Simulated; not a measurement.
# AgI: maximally localised Wannier functions

Aim: build maximally localised Wannier functions for AgI from several sets of trial orbitals, and check spreads and centres, and how well the models interpolate the bands. Plan: PBE, anion s p, 4×4×4; PBE, anion s p, 6×6×6; PBE, anion p, 4×4×4; PBE, metal d and anion p, 4×4×4; PBE, metal d, 4×4×4; r2SCAN, anion s p, 4×4×4; r2SCAN, metal d, 4×4×4; HSE06, anion s p, 4×4×4; HSE06, metal d, 4×4×4 (level, trial orbitals, Wannier mesh).

The COD entry's cell or inner coordinates are ideal or old and differ from later refinements, so a difference from it is no clean test against experiment.

Program: an electronic-structure code. Level of theory: plane waves, PAW. These are calculated values, not measurements.

3 further runs of the same task are left out: 3 that didn't finish.

### Step 1. The system as given

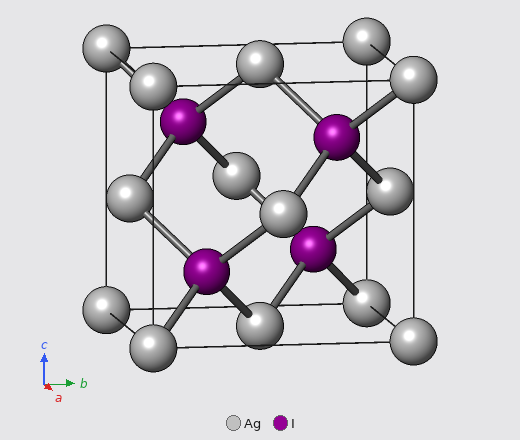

The starting structure, seen slightly off an axis (silver light grey, iodine purple). Atoms on the faces are drawn again on the opposite ones. The cell drawn here is the conventional one.

Coordinates:

```cif
data_structure
_symmetry_space_group_name_H-M 'F-43m'
_symmetry_Int_Tables_number 216
_cell_length_a 6.5773
_cell_length_b 6.5773
_cell_length_c 6.5773
_cell_angle_alpha 90.000
_cell_angle_beta 90.000
_cell_angle_gamma 90.000
_cell_volume 284.54
loop_
_atom_site_label
_atom_site_type_symbol
_atom_site_symmetry_multiplicity
_atom_site_Wyckoff_symbol
_atom_site_fract_x
_atom_site_fract_y
_atom_site_fract_z
_atom_site_occupancy
Ag1 Ag 4 a 0.00000 0.00000 0.00000 1
I1 I 4 d 0.25000 0.25000 0.75000 1
```

The cell was relaxed beforehand with r2SCAN; those runs aren't shown. No run includes spin-orbit coupling, which matters for I.

### Step 2. PBE, anion s p, 4×4×4

Input file input.yaml:

```yaml
crystal:
  lattice:
    - [0.0, 3.2886328091, 3.2886328091]
    - [3.2886328091, 0.0, 3.2886328091]
    - [3.2886328091, 3.2886328091, 0.0]
  atoms:
    - { symbol: Ag, position: [0.0, 0.0, 0.0] }
    - { symbol: I, position: [0.25, 0.25, 0.25] }
kpoints:
  mp_grid: { grid: [6, 6, 6] }
  band_path:
    path:
      - [[0.0, 0.0, 0.0], [-0.5, -0.5, -4.958045319059e-34], [-0.375, -0.375, 0.25]]
      - [[-0.375, 1.927793027543e-17, 0.375], [0.0, 0.0, 0.0], [-1.280265731727e-17, -1.280265731727e-17, 0.5], [-0.5, -0.25, 0.25], [-0.5, -0.5, -4.958045319059e-34]]
    npoints: 10
hamiltonian:
  xc: pbe
scf:
  occupations: { method: fixed }
  n_extra_bands: 6
output:
  forces: false
  stress: false
  eigenvalues: true
  wannier:
    kmesh: [4, 4, 4]
    projections: [{ species: I, l: s, shell: 5 }, { species: I, l: p, shell: 5 }]
    minimise: true
    write_hr: true
    conv_tol: 1.0e-08
    max_iter: 3000
```

Command:

```sh
dft run input.yaml --threads 4 --pin off --max-ram 3686MiB --backend cpu --events-out ev --progress --plain --runs-dir out
```

Output (excerpt; [...] marks lines left out):

```text
Warning: RAYON_NUM_THREADS=4 ignored (pool sized by the plan → 4); use --threads N
scf.n_extra_bands = 6 over 18 filled bands (N_el = 36.0): the run solves 24 bands
[...]
Pseudopotentials: kind: paw
Pseudopotential: Ag, paw, valence charge 19, recommended cutoff 420 eV (normal), Ag.paw
Pseudopotential: I, paw, valence charge 17, recommended cutoff 420 eV (normal), I.paw
Functional definition: PBE
[...]
Crystal: 2 atoms, lattice volume = 71.134 Å³
Basis set: ecut = 420 eV, 1411 PW (Γ)
Bands: 24, of which v1, the nominal top of the filled ones, is band 18 counted from 1 (17 counted from 0)
Symmetry: 24 space group operations
Space group: F-43m (ITA 216), of the structure as read, at distance tolerance 4.1e-5 Å
[...]
NSCF: frozen V_eff on 62 k-points
NSCF: frozen V_eff on 10 k-points
the Wannier pass solved 10 of the 64 points of its mesh, and has the states at the others by symmetry: states obtained by the crystal's operations at points that were solved too leave a residual of 3.40e-13 eV (read by the count's bands and the next), within 6.67e-6 eV
SCF converged after 6 iterations
Free energy (F): -15104.003118 eV
[...]
E sigma→0 (E₀):  -15104.003118 eV
Fermi energy:    6.255700 eV
[...]
--- Band table (eV; the first three rows and the last of 16) ---
[... band rows left out ...]
[...]
Wannier search: line search 1 of at most 3000: gauge-dependent spread (as the search counts it) 2.4465810 Å², largest recent change 1.6e-2 Å² and fall left 5.8e-5 Å² against conv_tol 1.0e-8 Å², 0 stops escaped
```

Wall time 2.6 s (4 threads of Arm Neoverse V1, shared host); peak memory 0.35 GiB.

wannier.win, as written (k points left out):

```
! dft wannier90 interface
! projections by site (counted from 0) and shell: 1 5S, 1 5P
! states of the run's bands (counted from 1): 10-10, combinations of 11-18
! their least projectability: 0.8198
num_bands = 4
num_wann  = 4
num_iter  = 2000
conv_tol = 1e-8
conv_window = 5
guiding_centres = true
write_hr = true

begin unit_cell_cart
Ang
  0.0  3.2886328091  3.2886328091
  3.2886328091  0.0  3.2886328091
  3.2886328091  3.2886328091  0.0
end unit_cell_cart

begin atoms_frac
Ag  0.0  0.0  0.0
I  0.25  0.25  0.25
end atoms_frac

mp_grid = 4 4 4
```

wannier.win names the bands that the functions span: 10, combinations of 11-18 (counted from 1; 18 are filled). Combinations are drawn from entangled bands, so such a model needn't follow any one band.

The head of wannier.spreads.toml:

```toml
omega_i_ang2 = 10.946413962795454
omega_d_ang2 = 0.021270066537418517
omega_od_ang2 = 0.7626438865080081
omega_total_ang2 = 11.73032791584088
least_projectability = 0.8198019691726983
b_vectors_match_mmn = true
n_iter = 19
converged = true
rejected_fitted_steps = 1
```

The functions (centres in Å, on-site energies from the top of the filled bands):

| n | x | y | z | spread (Å²) | on-site (eV) | nearest atoms | distance (Å) |
| --- | --- | --- | --- | --- | --- | --- | --- |
| 1 | 1.220 | 2.068 | 2.068 | 2.933 | -4.616 | I2 | 0.73 |
| 2 | 2.068 | 2.068 | 1.220 | 2.933 | -4.616 | I2 | 0.73 |
| 3 | 1.220 | 1.220 | 1.220 | 2.933 | -4.616 | I2 | 0.73 |
| 4 | 2.068 | 1.220 | 2.068 | 2.933 | -4.616 | I2 | 0.73 |

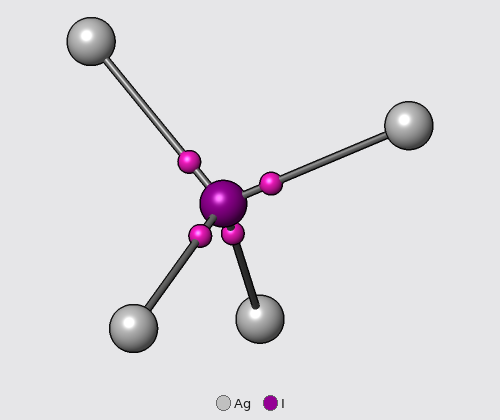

The centres of one cell as small magenta balls, with the atoms within 3.1 Å of them; no cell is drawn.

The largest hoppings ⟨m, 0|H|n, R⟩, one of each Hermitian pair (signs follow the phases of the functions):

| m | n | R | distance (Å) | t (eV) |
| --- | --- | --- | --- | --- |
| 1 | 3 | 0 0 0 | 1.20 | 2.572 |
| 1 | 2 | 0 0 0 | 1.20 | 2.572 |
| 2 | 3 | 0 0 0 | 1.20 | -2.572 |
| 1 | 4 | 0 0 0 | 1.20 | 2.572 |
| 3 | 4 | 0 0 0 | 1.20 | -2.572 |
| 2 | 4 | 0 0 0 | 1.20 | -2.572 |
| 1 | 2 | 1 0 -1 | 3.45 | 0.444 |
| 4 | 2 | 0 1 -1 | 3.45 | -0.444 |
| 4 | 3 | 0 1 0 | 3.45 | -0.444 |
| 1 | 3 | 1 0 0 | 3.45 | 0.444 |
| 2 | 3 | 0 0 1 | 3.45 | -0.444 |
| 1 | 4 | 1 -1 0 | 3.45 | 0.444 |
| 1 | 1 | 1 0 0 | 4.65 | 0.259 |
| 2 | 2 | 0 0 1 | 4.65 | 0.259 |

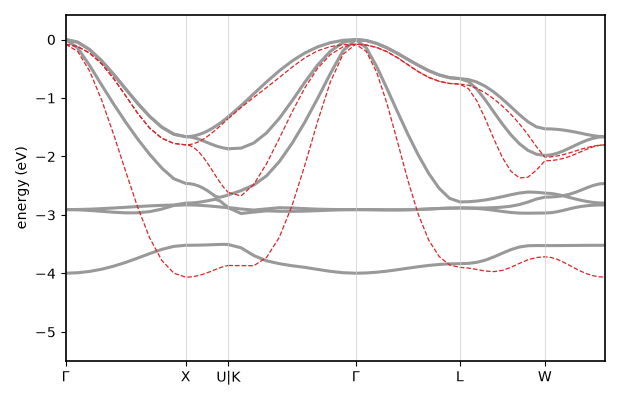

Computed bands near the gap (grey) and the bands interpolated from the model (red, dashed), from the top of the filled bands. Only the window of the computed bands is shown.

Along the path each interpolated band stays within 0.01, 0.74, 0.57, 0.22 eV of the nearest computed level, from the lowest band up.

### Step 3. PBE, anion s p, 6×6×6

input.yaml, as its differences from that of step 2:

```diff
@@ -25,3 +25,3 @@
   wannier:
-    kmesh: [4, 4, 4]
+    kmesh: [6, 6, 6]
     projections: [{ species: I, l: s, shell: 5 }, { species: I, l: p, shell: 5 }]
```

Command:

```sh
dft run input.yaml --threads 4 --pin off --max-ram 3686MiB --backend cpu --events-out ev --progress --plain --runs-dir out
```

Output (excerpt; [...] marks lines left out):

```text
Warning: RAYON_NUM_THREADS=4 ignored (pool sized by the plan → 4); use --threads N
scf.n_extra_bands = 6 over 18 filled bands (N_el = 36.0): the run solves 24 bands
[...]
[... 4 set-up lines as earlier in the session ...]
[...]
Crystal: 2 atoms, lattice volume = 71.134 Å³
[...]
SCF converged after 6 iterations
Free energy (F): -15104.003118 eV
[...]
E sigma→0 (E₀):  -15104.003118 eV
Fermi energy:    6.255700 eV
[...]
--- Band table (eV; the first three rows and the last of 16) ---
[... band rows left out ...]
[...]
Wannier search: line search 1 of at most 3000: gauge-dependent spread (as the search counts it) 2.5473025 Å², largest recent change 5.8e-2 Å² and fall left 1.2e-4 Å² against conv_tol 1.0e-8 Å², 0 stops escaped
```

Wall time 3.1 s (4 threads of Arm Neoverse V1, shared host); peak memory 0.39 GiB.

wannier.win names the bands that the functions span: 10, combinations of 11-18 (counted from 1; 18 are filled). Combinations are drawn from entangled bands, so such a model needn't follow any one band.

The head of wannier.spreads.toml:

```toml
omega_i_ang2 = 13.689096726355729
omega_d_ang2 = 0.028548424687615967
omega_od_ang2 = 0.6350799328942736
omega_total_ang2 = 14.352725083937617
least_projectability = 0.7945195832107445
b_vectors_match_mmn = true
n_iter = 21
converged = true
rejected_fitted_steps = 0
```

The functions (centres in Å, on-site energies from the top of the filled bands):

| n | x | y | z | spread (Å²) | on-site (eV) | nearest atoms | distance (Å) |
| --- | --- | --- | --- | --- | --- | --- | --- |
| 1 | 1.219 | 2.070 | 2.070 | 3.588 | -4.616 | I2 | 0.74 |
| 2 | 2.070 | 1.219 | 2.070 | 3.588 | -4.616 | I2 | 0.74 |
| 3 | 1.219 | 1.219 | 1.219 | 3.588 | -4.616 | I2 | 0.74 |
| 4 | 2.070 | 2.070 | 1.219 | 3.588 | -4.616 | I2 | 0.74 |

Along the path each interpolated band stays within 0.00, 0.66, 0.57, 0.23 eV of the nearest computed level, from the lowest band up.

(Continued in part 2 of 3.)
